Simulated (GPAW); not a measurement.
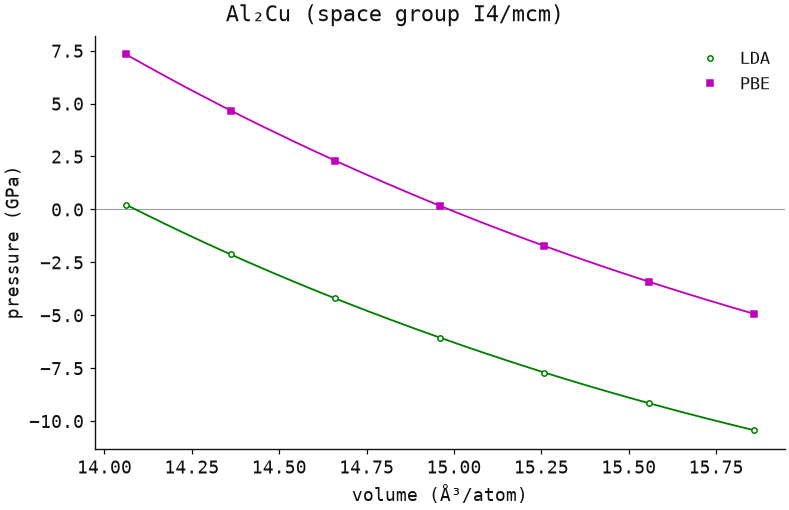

Plotted: pressure against volume, with one curve for each functional, for Al₂Cu (space group I4/mcm).

Method: PAW DFT in plane waves, on a grid or in atomic orbitals, no spin polarisation; energies at scaled volumes of the given cell, shape and fractions fixed, counted from the fit's minimum, third-order Birch-Murnaghan fit (GPAW 26.7.0). All runs: no spin polarisation.

k mesh 6×6×6; occupations Fermi–Dirac; smearing width 0.05 eV; potentials GPAW PAW data sets (gpaw data 1.2.1); wave cutoff 600 eV.

Give the values behind the plot as a table.

LDA:
| volume (Å³/atom) | pressure (GPa) |
| --- | --- |
| 14.06 | 0.22 |
| 14.36 | −2.13 |
| 14.66 | −4.21 |
| 14.96 | −6.06 |
| 15.26 | −7.71 |
| 15.56 | −9.16 |
| 15.86 | −10.43 |

PBE:
| volume (Å³/atom) | pressure (GPa) |
| --- | --- |
| 14.06 | 7.32 |
| 14.36 | 4.67 |
| 14.66 | 2.30 |
| 14.96 | 0.17 |
| 15.26 | −1.73 |
| 15.56 | −3.42 |
| 15.86 | −4.93 |

Keep in mind: the fit and the printed pressures may not fully agree, or the minimum may lie near the end of the range (LDA); the atomic fractions, and in a volume scan the shape, are frozen while scaling, which makes layered, chain and framework solids too stiff.

Wall time of the runs with 6 atoms in the input: PBE equation of state, 13 min; LDA equation of state, 13 min. They ran on one thread of Arm Neoverse V1. This isn't a like-for-like benchmark. The hosts were shared with other jobs.
